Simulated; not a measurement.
System: CuF2, space group P2_1/c (No. 14), 6 atoms in the cell, a database entry, rescaled.

```yaml
crystal:
  lattice:
    - [4.57154, 0.00000, 0.00000]
    - [0.00000, 4.52174, 0.00000]
    - [-0.38407, 0.00000, 3.28427]
  atoms:
    - { symbol: Cu, position: [0.00000, 0.00000, 0.00000] }
    - { symbol: Cu, position: [0.50000, 0.50000, 0.50000] }
    - { symbol: F, position: [0.30000, 0.30000, 0.04400] }
    - { symbol: F, position: [0.20000, 0.80000, 0.45600] }
    - { symbol: F, position: [0.70000, 0.70000, 0.95600] }
    - { symbol: F, position: [0.80000, 0.20000, 0.54400] }
```

Method: DFT with PBEsol, PAW plane waves, Ueff = 6.03 eV on Cu d, spin-polarised, 4×4×6 k mesh, Methfessel-Paxton smearing of 0.046 eV.

How will the Cu d shell be filled?

Counting eigenvalues over 0.6 as filled, Cu has 9 filled d states (d⁹), 5 up and 4 down; the eigenvalues sum to 9.2. The small eigenvalues come from mixing with neighbours' orbitals.

This magnetic state lies 8 meV an atom above the lowest one found.

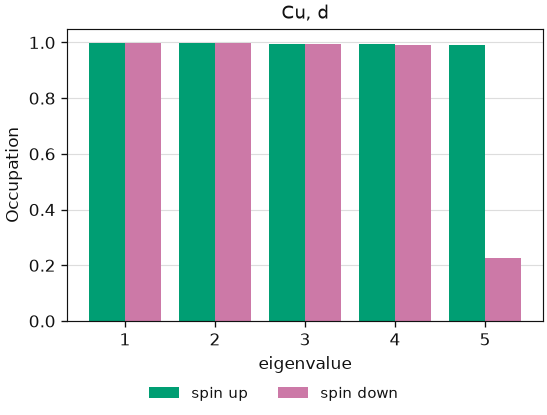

Eigenvalues of the local occupation matrix of the d shell (Löwdin-orthogonalised atomic projectors).

Timing: the run behind this (6 atoms in its input) needed 83 s (wall time) on one thread (processor not recorded). The program was a development build.
